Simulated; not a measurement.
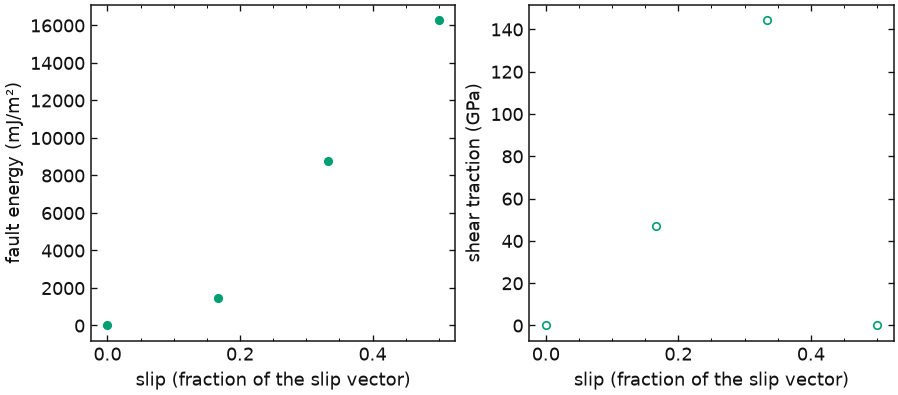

The plot gives the computed fault energy and shear traction against slip for SiNi, space group Pmmn (No. 59).

Starting cell:
```xyz
12
Lattice="-3.0553 0.0000 0.0000 0.0000 -3.2583 0.0000 0.0000 0.0000 14.1282" Properties=species:S:1:pos:R:3 pbc="T T T"
Si   -1.5276   -1.6292    1.6164
Si   -1.5276   -1.6292    6.3258
Si   -1.5276   -1.6292   11.0352
Si    0.0000    0.0000   12.5122
Si    0.0000    0.0000    3.0934
Si    0.0000    0.0000    7.8028
Ni   -1.5276   -1.6292   13.3858
Ni   -1.5276   -1.6292    3.9670
Ni   -1.5276   -1.6292    8.6764
Ni    0.0000    0.0000    0.7429
Ni    0.0000    0.0000    5.4523
Ni    0.0000    0.0000   10.1617
```

Method: rigid slide of a crystal across a plane by tilting cell vector c, one fault a cell, unrelaxed, by plane-wave density functional theory with PAW datasets, free energies less that of the undisturbed cell; scalar-relativistic. Level: PBE, no spin polarisation.

- wave cutoff: 420 eV
- k mesh: 15×14×4
- occupations: Gaussian
- smearing width: 0.15 eV
- k shift: (0, 0, 0) (mesh steps)
- start: relaxed
- height of the cut: 0 (fraction of cell vector c)
- slip vector: (1, -1) (multiples of cell vectors a and b)

### How high is the barrier to slip, and is there a metastable fault?

The highest fault energy among the points, a lower bound to the barrier to rigid slip along this vector, is 16300 mJ/m² at slip 0.5, half-way along the vector; no local minimum, hence no metastable fault, shows among the points.

### Read off the course of the shear traction.

It goes from 0 GPa at slip 0.0000 to 0 GPa at 0.5000, not monotonically, with a high of 144 GPa at 0.3333.

Keep in mind: atoms far too close at some points of the scan; no spin polarisation, a magnetic state may lie lower.

Timing: 4 of the runs behind this (PBE single point; inputs of 12 atoms) needed 41 s to 1.9 min of wall time each, on 2 threads of Intel Xeon at 2.6 GHz (Ice Lake). Launch command: `dft run input.yaml --threads 2 --pin off --max-ram 5120MiB --backend cpu --events-out ev --progress --plain --runs-dir out`. The hosts were shared with other jobs. The program was a development build.
